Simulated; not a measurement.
**Geometry relaxation of TaCo$_{3}$**

- system: TaCo$_{3}$ (4 atoms in the cell)
- method: DFT PBEsol, scalar-relativistic, plane waves, PAW, no spin polarisation

The structure derives from an entry of the Crystallography Open Database.

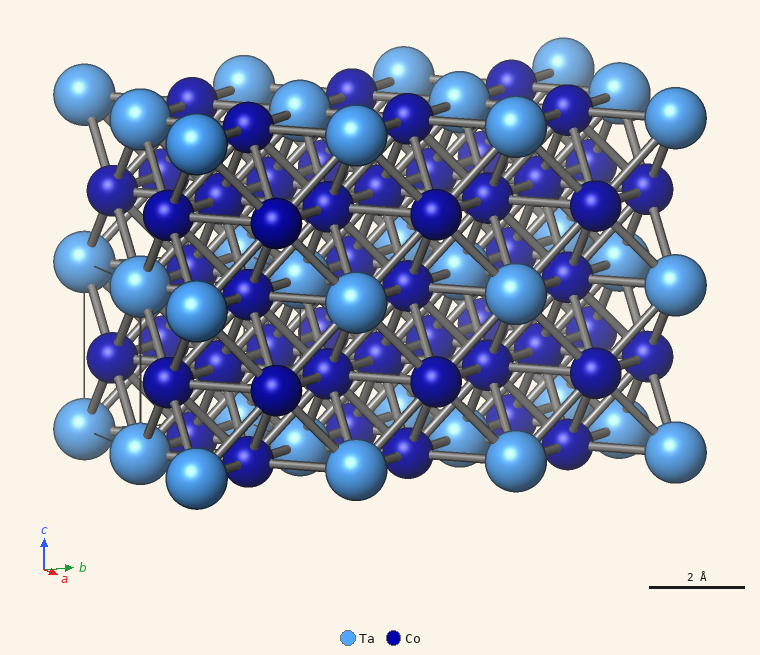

Figure 1. The starting structure (ball-and-stick view of the cell of the calculation, repeated 2 × 3 × 2, seen slightly off an axis). An atom can appear more than once, as a periodic image.

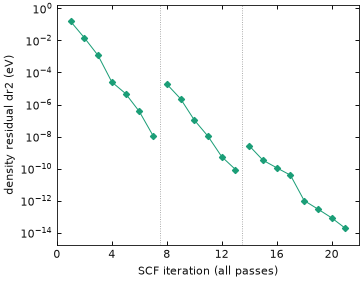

Figure 2. Convergence of the self-consistent field: density residual dr2 against the SCF iteration. The dotted lines part the SCF passes of the relaxation: geometry steps, rejected trials and re-solves on a re-selected basis. The passes take 7, 6 and 8 iterations.

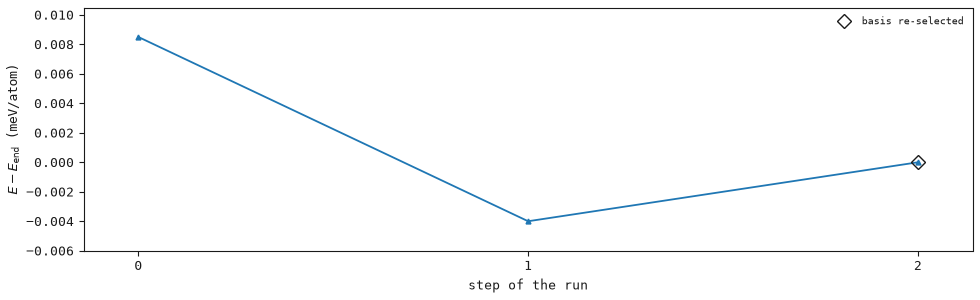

Figure 3. Progress of the relaxation, step by step (the first geometry is step 0 here and step 1 in the log). The energy falls by next to nothing (0.0 meV per atom) in 1 geometry step. All forces vanish by symmetry, so only the cell relaxes. The pressure goes from −0.20 to −0.02 GPa. No atom moves by more than 0.005 Å relative to the cell. The volume changes by −0.1 %, with a = b = c 3.590 → 3.589 Å (0.0 %). The space group stays Pm-3m (No. 221). A last SCF at the same geometry on a re-selected plane-wave basis shifts the energy by +0.0 meV per atom.

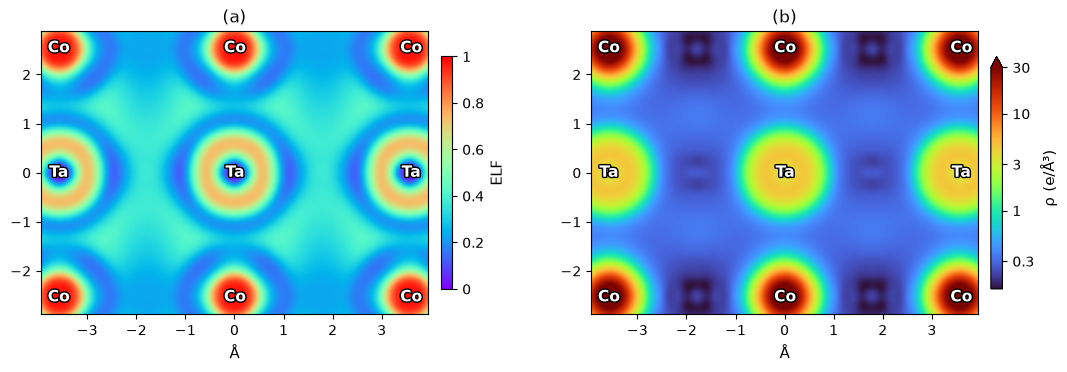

Figure 4. (a) ELF; (b) valence pseudo-density on the (110) plane of the conventional cell. Ta–Co (2.54 Å): ρ is about 0.4 e/Å³ halfway; the ELF is about 0.25 at the midpoint (no shared electron pair). Away from the nuclei the density in this plane falls to 0.16 e/Å³ at its lowest. The strong features right at Ta and Co lie inside the PAW spheres (semicore, d or f shells) and say nothing about bonding. In a PAW calculation such maps are meaningful between the atoms, not at the nuclei.

The input that produced these results follows, with the program's output.

### Input file
```yaml
crystal:
  lattice:
    - [3.5897731581, 0.0, 0.0]
    - [0.0, 3.5897731581, 0.0]
    - [0.0, 0.0, 3.5897731581]
  atoms:
    - { symbol: Ta, position: [0.0, 0.0, 0.0] }
    - { symbol: Co, position: [0.0, 0.5, 0.5] }
    - { symbol: Co, position: [0.5, 0.0, 0.5] }
    - { symbol: Co, position: [0.5, 0.5, 0.0] }
basis:
  ecutwfc: 420
kpoints:
  mp_grid: { grid: [12, 12, 12] }
hamiltonian:
  xc: pbesol
scf:
  occupations: { method: gaussian, width: 0.1 }
output:
  forces: true
  stress: true
  eigenvalues: true
  write_density: true
  write_potential: true
  elf: true
  volumetric_format: npy
relax:
  adjacent_minimum: "off"
  f_tol: 0.005
  max_steps: 80
  cell: { stress_tol: 0.05 }
```

Command:
```bash
dft run input.yaml --threads 1 --pin off --max-ram 2560MiB --backend cpu --events-out ev --progress --plain --runs-dir out
```

### Log
```
Engine: dft, aarch64-unknown-linux-gnu
Pseudopotentials: kind: paw
Pseudopotential: Ta, paw, valence charge 13, recommended cutoff 420 eV (normal), Ta.paw
Pseudopotential: Co, paw, valence charge 17, recommended cutoff 420 eV (normal), Co.paw
Functional definition: PBEsol
  exchange = pbesol_x
  correlation = pbesol_c
Crystal: 4 atoms, lattice volume = 46.260 Å³
Basis set: ecut = 420 eV, 895 PW (Γ), exchange–correlation on 48×48×48 points (8 copies of the dense FFT grid, shifted against one another)
Bands: 39, of which v1, the nominal top of the filled ones, is band 32 counted from 1 (31 counted from 0)
Symmetry: 48 space group operations
Space group: Pm-3m (ITA 221), of the structure as read, at distance tolerance 3.6e-5 Å
k-points: 84 of 1728
Non-local potential: Ta, projectors of the file, l = 0: 3, l = 1: 2, l = 2: 2, l = 3: 1
Non-local potential: Co, projectors of the file, l = 0: 3, l = 1: 2, l = 2: 3, l = 3: 1
PAW form: soft (Blöchl's): semilocal exchange-correlation on the pseudo side does not see the compensation charge
PAW frozen core: Ta, regenerated for the run's functional, and the local potential with it (the file was generated under x = pbe(κ = 0.804, μ = 0.2195149727645171), c = pbe(β = 0.06672455060314922))
PAW frozen core: Co, regenerated for the run's functional, and the local potential with it (the file was generated under x = pbe(κ = 0.804, μ = 0.2195149727645171), c = pbe(β = 0.06672455060314922))
PAW one-centre angular grid: Ta, 590 points (default); XC on 64 Gauss nodes
PAW one-centre angular grid: Co, 590 points (default); XC on 64 Gauss nodes
Initial density: superposition of atomic densities (neutral atoms: chi_scale 0, normalization atom), corrected by the library's trained network
Initial wavefunctions: pseudopotential atomic-orbital guess
Functional: x = pbesol(κ = 0.804, μ = 0.12345679012345678), c = pbesol(β = 0.046)
SCF iter   1: F=—  HF=-25086.612905 eV  |F-HF|=—  |Δ(HF+E_count)|=         —  Δρ=2.35e-2  dr2=1.55e-1  ethr=1.77e-3  ⟨swp⟩=5.8  Hψ=11225  notcnv=0
preconditioner: auto → Kerker (q_TF=auto, 2.880 Å⁻¹)  [metal: Δε(μ)=0.017 eV  Ē_g=4.972 eV  σ=0.100 eV  W_gap=0.10  n_scr=18 (ndim 8)  ℏωp=30.9 eV  f_vac=0.000  D(μ)=3.26/eV (n_scr^D=32)]
SCF iter   2: F=—  HF=-25086.597391 eV  |F-HF|=—  |Δ(HF+E_count)|=   1.55e-2  Δρ=6.73e-3  dr2=1.48e-2  ethr=2.42e-4  ⟨swp⟩=2.0  Hψ=4369  notcnv=0  defer=114
SCF iter   3: F=—  HF=-25086.596105 eV  |F-HF|=—  |Δ(HF+E_count)|=   1.29e-3  Δρ=1.58e-3  dr2=1.16e-3  ethr=2.31e-5  ⟨swp⟩=1.1  Hψ=3205  notcnv=0  defer=114
SCF iter   4: F=—  HF=-25086.595977 eV  |F-HF|=—  |Δ(HF+E_count)|=   1.29e-4  Δρ=2.73e-4  dr2=2.56e-5  ethr=1.82e-6  ⟨swp⟩=2.2  Hψ=3923  notcnv=0  defer=114
SCF iter   5: F=—  HF=-25086.595678 eV  |F-HF|=—  |Δ(HF+E_count)|=   2.98e-4  Δρ=1.19e-4  dr2=4.85e-6  ethr=3.99e-8  ⟨swp⟩=2.1  Hψ=5790  notcnv=0  defer=114
SCF iter   6: F=—  HF=-25086.595678 eV  |F-HF|=—  |Δ(HF+E_count)|=   1.80e-8  Δρ=3.25e-5  dr2=3.71e-7  ethr=7.58e-9  ⟨swp⟩=2.2  Hψ=3990  notcnv=0  defer=114
SCF iter   7: F=-25086.595678 eV  HF=-25086.595678 eV  |F-HF|=1.06e-8  |Δ(HF+E_count)|=   6.10e-8  Δρ=9.15e-6  dr2=1.15e-8  ethr=1.56e-10  ⟨swp⟩=11.8  Hψ=21083  notcnv=0
SCF 1 converged in 7 iterations: F = -25086.595678 eV  dr2 = 1.15e-8
  greatest PAW one-centre occupation: 1.000 electrons in one spin orbital (limit 2), on the Co atom at site 3 (counted from 0), in its partial waves of l = 0
relax step   1: F+E_penalty+E_count = -25086.59567838 eV  Δ(F+E_penalty+E_count) = +0.000e0 eV  max|allowed force component| = 8.533e-29 eV/Å  Δτ_max = 0.0000 Å  P = -0.196 GPa  Ω = 46.260 Å³  (7 SCF iters, dr2 threshold 1.00e-7 eV, accepted)
Crystal: 4 atoms, lattice volume = 46.230 Å³
Initial density: handed on by an earlier stage of this run
Initial wavefunctions: those handed on with the density
iter 1 solved again at ethr=2.50e-8 eV; its pass at ethr=3.10e-3 eV (dr2=1.60e-5 eV) is discarded
SCF iter   1: F=—  HF=-25086.596038 eV  |F-HF|=—  |Δ(HF+E_count)|=         —  Δρ=2.26e-4  dr2=1.89e-5  ethr=2.50e-8  ⟨swp⟩=2.0  Hψ=13064  notcnv=0
preconditioner: auto → Kerker (q_TF=auto, 2.880 Å⁻¹)  [metal: Δε(μ)=0.002 eV  Ē_g=4.981 eV  σ=0.100 eV  W_gap=0.01  n_scr=18 (ndim 8)  ℏωp=30.9 eV  f_vac=0.000  D(μ)=3.30/eV (n_scr^D=32)]
SCF iter   2: F=—  HF=-25086.595728 eV  |F-HF|=—  |Δ(HF+E_count)|=   3.10e-4  Δρ=6.80e-5  dr2=2.31e-6  ethr=2.50e-8  ⟨swp⟩=1.0  Hψ=3280  notcnv=0
SCF iter   3: F=—  HF=-25086.595728 eV  |F-HF|=—  |Δ(HF+E_count)|=   2.05e-7  Δρ=1.32e-5  dr2=1.09e-7  ethr=3.61e-9  ⟨swp⟩=1.3  Hψ=3368  notcnv=0
iter 4 did not close the SCF: its close was put off for the readings that it lacked (scf_convergence_deferred on its scf_iter line)
SCF iter   4: F=-25086.595728 eV  HF=-25086.595728 eV  |F-HF|=4.17e-9  |Δ(HF+E_count)|=   1.79e-8  Δρ=6.99e-6  dr2=1.05e-8  ethr=1.71e-10  ⟨swp⟩=2.0  Hψ=4315  notcnv=0
iter 5 did not close the SCF: its close was put off for the readings that it lacked (scf_convergence_deferred on its scf_iter line)
SCF iter   5: F=-25086.595728 eV  HF=-25086.595728 eV  |F-HF|=5.20e-10  |Δ(HF+E_count)|=   1.55e-9  Δρ=1.03e-6  dr2=5.56e-10  ethr=1.63e-11  ⟨swp⟩=2.4  Hψ=4949  notcnv=0
SCF iter   6: F=-25086.595728 eV  HF=-25086.595728 eV  |F-HF|=8.37e-11  |Δ(HF+E_count)|=  6.91e-11  Δρ=4.65e-7  dr2=8.80e-11  ethr=1.00e-12  ⟨swp⟩=5.1  Hψ=16315  notcnv=0
SCF 2 converged in 6 iterations: F = -25086.595728 eV  dr2 = 8.80e-11
relax step   2: F+E_penalty+E_count = -25086.59572752 eV  Δ(F+E_penalty+E_count) = -4.914e-5 eV  max|allowed force component| = 1.239e-28 eV/Å  Δτ_max = 0.0000 Å  P = -0.021 GPa  Ω = 46.230 Å³  energy of the carried Pulay correction = +2.925e-5 eV  (6 SCF iters, dr2 threshold 9.59e-8 eV, accepted)
Initial wavefunctions: pseudopotential atomic-orbital guess (no wavefunctions were taken with the density)
iter 1 solved again at ethr=1.07e-7 eV; its pass at ethr=3.10e-3 eV (dr2=6.86e-5 eV) is discarded
SCF iter   1: F=—  HF=-25086.596025 eV  |F-HF|=—  |Δ(HF+E_count)|=         —  Δρ=4.11e-6  dr2=2.68e-9  ethr=1.07e-7  ⟨swp⟩=3.8  Hψ=19347  notcnv=0
eigensolver tolerance schedule: the retry pair's looser diagonalisation over-reported the residual by 25626.12 of it (diagonalisation noise at 7.75 of the residual, at the tolerance the schedule requests for it); recorded, not acted on — ethr = c·dr2/N_el stays at c = 1.0e-1
SCF iter   2: F=—  HF=-25086.595712 eV  |F-HF|=—  |Δ(HF+E_count)|=   3.14e-4  Δρ=1.74e-6  dr2=3.36e-10  ethr=4.18e-12  ⟨swp⟩=3.9  Hψ=9244  notcnv=0
SCF iter   3: F=—  HF=-25086.595712 eV  |F-HF|=—  |Δ(HF+E_count)|=  3.20e-10  Δρ=8.53e-7  dr2=1.13e-10  ethr=1.00e-12  ⟨swp⟩=2.0  Hψ=4407  notcnv=0
iter 4 did not close the SCF: its close was put off for the readings that it lacked (scf_convergence_deferred on its scf_iter line)
SCF iter   4: F=-25086.595712 eV  HF=-25086.595712 eV  |F-HF|=5.09e-11  |Δ(HF+E_count)|=  7.28e-11  Δρ=3.75e-7  dr2=3.91e-11  ethr=1.00e-12  ⟨swp⟩=1.0  Hψ=3276  notcnv=0
iter 5 did not close the SCF: its close was put off for the readings that it lacked (scf_convergence_deferred on its scf_iter line)
SCF iter   5: F=-25086.595712 eV  HF=-25086.595712 eV  |F-HF|=1.09e-11  |Δ(HF+E_count)|=  1.46e-11  Δρ=5.08e-8  dr2=1.01e-12  ethr=1.00e-12  ⟨swp⟩=1.0  Hψ=3276  notcnv=0
iter 6 did not close the SCF: its close was put off for the readings that it lacked (scf_convergence_deferred on its scf_iter line)
SCF iter   6: F=-25086.595712 eV  HF=-25086.595712 eV  |F-HF|=1.09e-11  |Δ(HF+E_count)|=  7.28e-12  Δρ=3.70e-8  dr2=2.99e-13  ethr=1.00e-12  ⟨swp⟩=1.0  Hψ=3276  notcnv=0
iter 7 did not close the SCF: its close was put off for the readings that it lacked (scf_convergence_deferred on its scf_iter line)
SCF iter   7: F=-25086.595712 eV  HF=-25086.595712 eV  |F-HF|=7.28e-12  |Δ(HF+E_count)|=  7.28e-12  Δρ=2.26e-8  dr2=8.48e-14  ethr=1.00e-12  ⟨swp⟩=1.0  Hψ=3276  notcnv=0
SCF iter   8: F=-25086.595712 eV  HF=-25086.595712 eV  |F-HF|=1.09e-11  |Δ(HF+E_count)|=    0.00e0  Δρ=9.71e-9  dr2=1.87e-14  ethr=1.00e-12  ⟨swp⟩=3.0  Hψ=11118  notcnv=0
SCF 3 converged in 8 iterations: F = -25086.595712 eV  dr2 = 1.87e-14
  greatest PAW one-centre occupation: 1.000 electrons in one spin orbital (limit 2), on the Co atom at site 1 (counted from 0), in its partial waves of l = 0
relax step   3: F+E_penalty+E_count = -25086.59571189 eV  Δ(F+E_penalty+E_count) = +1.562e-5 eV  max|allowed force component| = 1.104e-28 eV/Å  Δτ_max = 0.0000 Å  P = -0.023 GPa  Ω = 46.230 Å³  stress off target by 2.26e-2 GPa  SCF on the basis re-selected at this cell (its energy is not comparable with the rows above)  (8 SCF iters)
basis re-selected at this cell: Δ(F+E_penalty+E_count) = +1.562e-5 eV, ΔP = -0.001 GPa vs the last step (what re-selecting the basis moved, of the pressure what is left beyond the Pulay correction that the steps carried, after the strain that the cell walked since its last selection, with what the two solves' SCF thresholds leave and, on support functions, any second-order correction that the steps lacked; it is no measure of the basis error at this ecutwfc). This SCF's stress stands 2.26e-2 GPa from its target on what of the cell is left free (relax.cell.stress_tol is 5.00e-2 GPa) and its largest allowed force component is 1.10e-28 eV/Å (relax.f_tol is 5.00e-3 eV/Å): within both
SCF converged after 8 iterations
Free energy (F): -25086.595712 eV
Harris-Foulkes:  -25086.595712 eV  (|F-HF|=1.09e-11)
Internal energy: -25086.579226 eV  (E = F + TS)
E sigma→0 (E₀):  -25086.587469 eV
Entropy (-TS):   -0.016486 eV (-4.122 meV/atom)
Fermi energy:    20.492635 eV
--- Per-component energies (eV) ---
  E_band       = -714.497646
  E_kinetic    = 1741.653079
  E_local      = -9208.900517  (includes V_loc(G=0)·N_el)
  E_nonlocal   = 1381.175946
  E_hartree    = 3887.018317
  E_xc         = -695.004565
  E_vxc        = -823.685790  (∫ρ·V_xc dr)
  E_paw        = -12720.712542  (= ΣΔE_a)
  E_vpaw       = -1578.777382  (= ΣTr[D̂ρ^β])
  E_aug_tail   = 0.000378  (compensation charges beyond the density's cutoff)
  E_ewald      = -9472.588227
  E_core_change = 0.778904  (= ΣΔE_core)
  E_smearing   = -0.016486  (= −TS)
  E_closure    = 0.000000  (closes the sum)
  Σ components = -25086.595712   (vs F -25086.595712, Δ=0.00e0)
--- Forces (eV/Å), atoms counted from 1 ---
  atom   1  Ta    -0.00000000     0.00000000    -0.00000000
  atom   2  Co     0.00000000     0.00000000     0.00000000
  atom   3  Co    -0.00000000    -0.00000000     0.00000000
  atom   4  Co     0.00000000    -0.00000000     0.00000000
  max |Σ_I F_I| component: 1.51e-28 eV/Å
--- Stress (GPa, compression-positive) ---
       -0.022609       0.000000       0.000000
        0.000000      -0.022609      -0.000000
        0.000000      -0.000000      -0.022609
  P = ⅓ Tr σ = -0.0226 GPa (-0.226 kbar)
--- Band table (eV; the first three rows and the last of 84) ---
  k-point 0: bands = ["-74.0011", "-73.9571", "-73.9571", "-47.0322", "-37.5014", "-37.5014", "-37.5014", "-37.4150", "-37.4150", "-37.4150", "-37.2886", "-37.2886", "-37.2886", "-13.5879", "-13.5879", "-13.5879", "11.4437", "15.0832", "15.0832", "16.4130", "16.4130", "16.4130", "16.4146", "18.9142", "18.9142", "18.9142", "20.2610", "20.2610", "20.7295", "21.0364", "21.0364", "21.0364", "23.2306", "23.2306", "23.5707", "23.5707", "23.5707", "25.1464", "25.1464"]
  k-point 1: bands = ["-74.0005", "-73.9578", "-73.9571", "-47.0322", "-37.4996", "-37.4996", "-37.4985", "-37.4156", "-37.4156", "-37.4152", "-37.2915", "-37.2899", "-37.2899", "-13.5960", "-13.5883", "-13.5883", "11.5494", "15.1450", "15.1513", "16.4482", "16.4515", "16.4606", "16.4606", "18.8685", "18.9458", "18.9458", "20.2212", "20.2689", "20.6904", "20.8638", "20.8638", "21.0365", "22.6613", "23.1692", "23.3535", "23.3535", "23.8173", "25.1305", "25.4689"]
  k-point 2: bands = ["-73.9985", "-73.9597", "-73.9571", "-47.0322", "-37.4944", "-37.4944", "-37.4902", "-37.4172", "-37.4172", "-37.4158", "-37.2996", "-37.2933", "-37.2933", "-13.6179", "-13.5894", "-13.5894", "11.8588", "15.3232", "15.3310", "16.5466", "16.5653", "16.6030", "16.6030", "18.7353", "19.0385", "19.0385", "20.1044", "20.2882", "20.4249", "20.4249", "20.5740", "21.0368", "21.7377", "22.9010", "22.9010", "23.0012", "23.9097", "25.0881", "26.1975"]
  k-point 83: bands = ["-73.9716", "-73.9716", "-73.9716", "-47.0253", "-37.5163", "-37.5163", "-37.5163", "-37.5012", "-37.3509", "-37.3509", "-37.3509", "-37.2665", "-37.2665", "-13.6594", "-13.6594", "-13.6594", "15.2771", "15.2771", "15.2771", "16.1658", "18.6338", "18.6338", "18.6338", "18.9846", "18.9846", "18.9846", "19.0209", "19.0209", "20.0908", "20.7986", "20.7986", "20.7986", "21.2258", "21.2258", "21.2258", "22.6807", "22.6807", "22.6807", "24.7194"]
--- Relaxed structure (2 steps of the walk, 2 accepted, 1 SCFs on fresh bases) ---
  F+E_penalty+E_count = -25086.59571189 eV   max|allowed force component| = 1.104e-28 eV/Å   (the final SCF, on the basis selected at the relaxed cell)
  cell:  # Å, volume = 46.2301 Å³
    - [3.5890134682160126, 0.0, -3.209883240645393e-35]
    - [-6.419766481290786e-35, 3.5890134682160126, 1.0030885127016853e-36]
    - [-3.209883240645393e-35, 0.0, 3.5890134682160126]
  atoms:
    - { symbol: Ta, position: [0.0, 5.457607389341079e-40, -1.7464343645891422e-38] }
    - { symbol: Co, position: [0.0, 0.49999999999999994, 0.49999999999999994] }
    - { symbol: Co, position: [0.49999999999999994, 9.27793256187982e-39, 0.49999999999999994] }
    - { symbol: Co, position: [0.49999999999999994, 0.49999999999999994, 8.732171822946052e-39] }
```

### Trajectory as extended XYZ (Å, eV, eV/Å), 3 frames, from step=1 to step=3
```
4
Lattice="3.5898 0.0000 0.0000 0.0000 3.5898 0.0000 0.0000 0.0000 3.5898" Properties=species:S:1:pos:R:3:forces:R:3 step=1 energy=-25086.59568 pressure_GPa=-0.20
Ta    0.0000    0.0000    0.0000    0.0000   0.0000   0.0000
Co    0.0000    1.7949    1.7949    0.0000   0.0000   0.0000
Co    1.7949    0.0000    1.7949    0.0000   0.0000   0.0000
Co    1.7949    1.7949    0.0000    0.0000   0.0000   0.0000
4
Lattice="3.5890 0.0000 0.0000 0.0000 3.5890 0.0000 0.0000 0.0000 3.5890" Properties=species:S:1:pos:R:3:forces:R:3 step=2 energy=-25086.59573 pressure_GPa=-0.02
Ta    0.0000    0.0000    0.0000    0.0000   0.0000   0.0000
Co    0.0000    1.7945    1.7945    0.0000   0.0000   0.0000
Co    1.7945    0.0000    1.7945    0.0000   0.0000   0.0000
Co    1.7945    1.7945    0.0000    0.0000   0.0000   0.0000
4
Lattice="3.5890 0.0000 0.0000 0.0000 3.5890 0.0000 0.0000 0.0000 3.5890" Properties=species:S:1:pos:R:3:forces:R:3 step=3 energy=-25086.59571 pressure_GPa=-0.02
Ta    0.0000    0.0000    0.0000    0.0000   0.0000   0.0000
Co    0.0000    1.7945    1.7945    0.0000   0.0000   0.0000
Co    1.7945    0.0000    1.7945    0.0000   0.0000   0.0000
Co    1.7945    1.7945    0.0000    0.0000   0.0000   0.0000
```

### Summary

- outcome: converged
- space group (tolerance 0.01 Å): Pm-3m (221)
- electrons treated: 64
- free energy: −25086.5957 eV
- Fermi energy: 20.493 eV
- gap on the k-point mesh: none (metallic)
- pressure: −0.02 GPa
- final volume: 46.23 Å³
- largest force (length of the vector) at the end: under 0.001 eV/Å
- final cell: a = 3.589 Å, b = 3.589 Å, c = 3.589 Å, α = 90.00°, β = 90.00°, γ = 90.00°
- hardware: 1 thread of Arm Neoverse V1, 24 GiB of memory available, shared host
- wall time: 32 s
- peak memory: 0.41 GiB

### Remarks

The run has no spin polarisation, so a magnetic state may lie lower. Spin–orbit coupling is left out, which matters for Ta.
